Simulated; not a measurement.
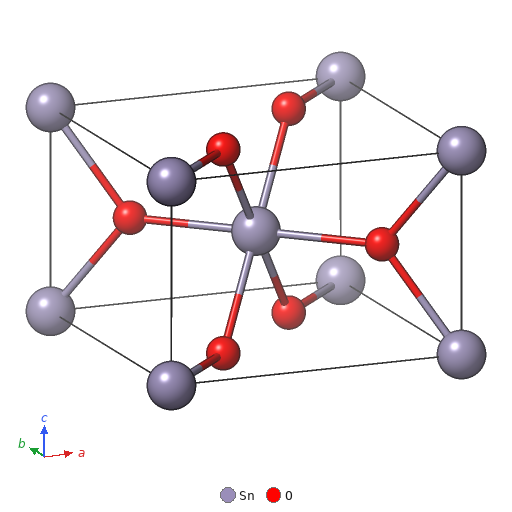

System: substitution (removed O, added F) in SnO₂. The picture shows the cell.

Structure:
```
CELL_PARAMETERS angstrom
4.82720 0.00000 0.00000
0.00000 4.82720 0.00000
0.00000 0.00000 3.23820
ATOMIC_POSITIONS crystal
Sn 0.50000 0.50000 0.50000
Sn 0.00000 0.00000 0.00000
O 0.19340 0.80660 0.50000
O 0.80660 0.19340 0.50000
O 0.30660 0.30660 0.00000
O 0.69340 0.69340 0.00000
```

Computed with an electronic-structure code: charge states of a point defect in a periodic supercell, each relaxed, energies over the elements' standard states with the Fermi level at the host's valence band top, point-charge and potential alignment terms added, no band filling term, levels over that top; plane waves with PAW datasets; energies extrapolated to zero smearing. Level: PBE, allowed.

- host atoms in supercell: 48
- wave cutoff: 420 eV
- k mesh: 2×2×2
- occupations: Gaussian
- smearing width: 0.01 eV
- k shift: (0.5, 0.5, 0.5) (mesh steps)
- start displacement: 0 Å
- defect kind: substitution
- removed element: O
- added element: F
- defect place: (0.1934, 0.8066, 0.5) (fraction of the host cell vector)
- host gap: 0.681 eV
- static dielectric xx yy zz: (14.02, 14.02, 10.89)

Predict the formation energy of each charge state against the Fermi level.

Of the charges run, +1 is the lowest at every Fermi level in the gap, so no transition level between them lies inside it. Of the charges run, the lowest is +1 at the valence band top, +1 at mid-gap and +1 at the conduction band bottom, 0.68 eV higher. With the Fermi level at mid-gap the formation energy is −1.7 eV against the elements' standard states.

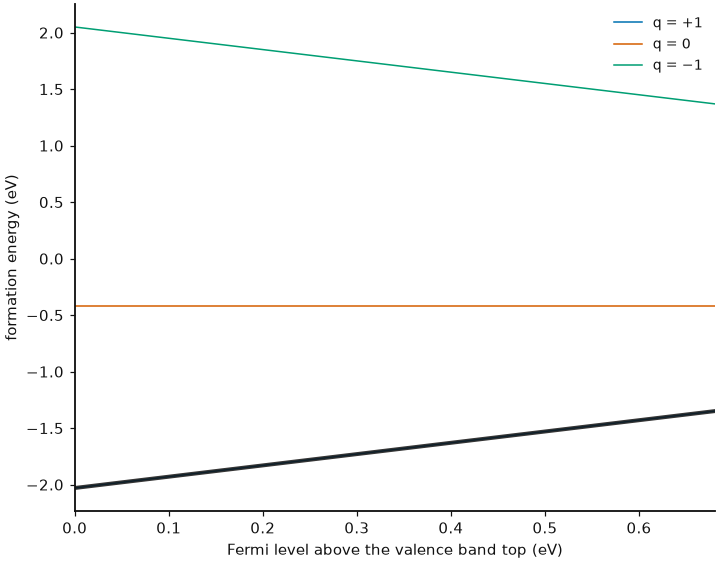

The thick line follows the lowest charge state; the axis spans the host's computed gap.

Limits of the calculation: a crossing between the sampled k points may be missed; charged cell in a neutralising background; coarse k mesh; fractional moment from partly filled bands; narrow smearing for a metal; potential alignment in doubt; small supercell; symmetry that the supercell leaves at the site kept.

Wall time of the runs with 48 atoms in the input: PBE single point, 5.1 s on 4 threads of Intel Xeon 6975P-C (Granite Rapids); PBE relaxation (3 runs), 2.2 to 11 min each on 4 threads of Arm Neoverse N1. Launch command: `dft run input.yaml --threads 4 --pin off --max-ram 6144MiB --backend cpu --events-out ev --progress --plain --runs-dir out`. The times give a sense of scale, and aren't a controlled comparison. The machines were shared, and the program was a development build.
